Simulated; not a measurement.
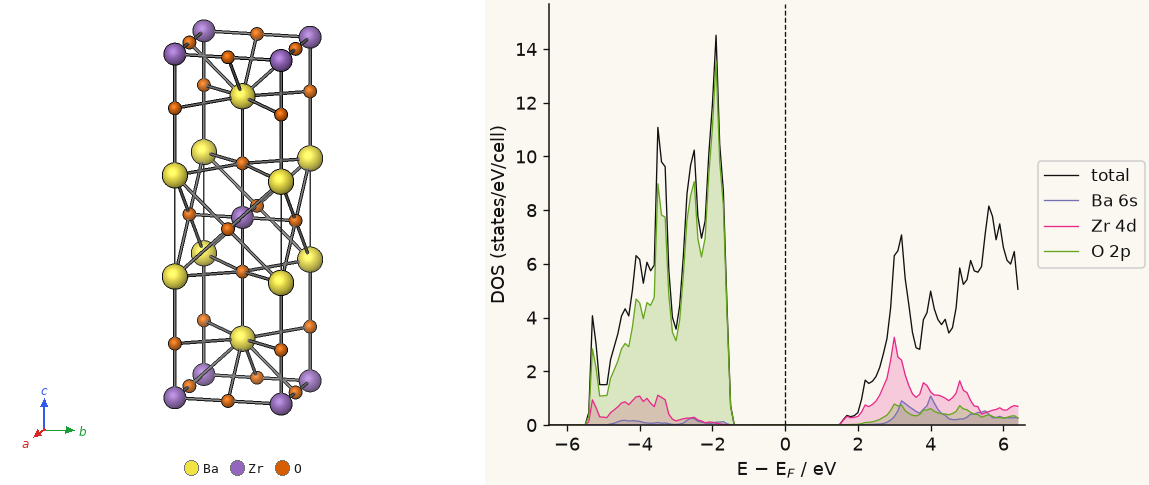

Density of states of Ba$_{2}$ZrO$_{4}$, space group I4/mmm, 7 atoms in the cell, beside the structure. DFT PBEsol, scalar-relativistic, plane waves, PAW, no spin polarisation, 8×8×8 k mesh, 420 eV cutoff, Gaussian smearing of 0.02 eV. Energies are counted from the Fermi level. The partial curves are projected on Löwdin-orthogonalised atomic shells; they sum to less than the total at higher energies, where shells without a projector contribute.

There is a gap; over the k points computed it is 3.00 eV. By projected weight, the top eV of the valence band is O 2p almost alone. The upper group of valence states starts about 3.9 eV under the valence-band top (which lies at −1.5 eV on this axis), with a gap beneath it; it holds about 24 electrons a cell. The tallest peak in the window is at −1.9 eV; by projected weight it is O 2p almost alone.

A run of the PBEsol single point behind this (7 atoms in its input) took 2.5 min of wall time on one thread of Intel Xeon Platinum 8259CL (Skylake/Cascade Lake), with a peak memory of 0.79 GiB. The host was shared with other jobs. The program was a development build.
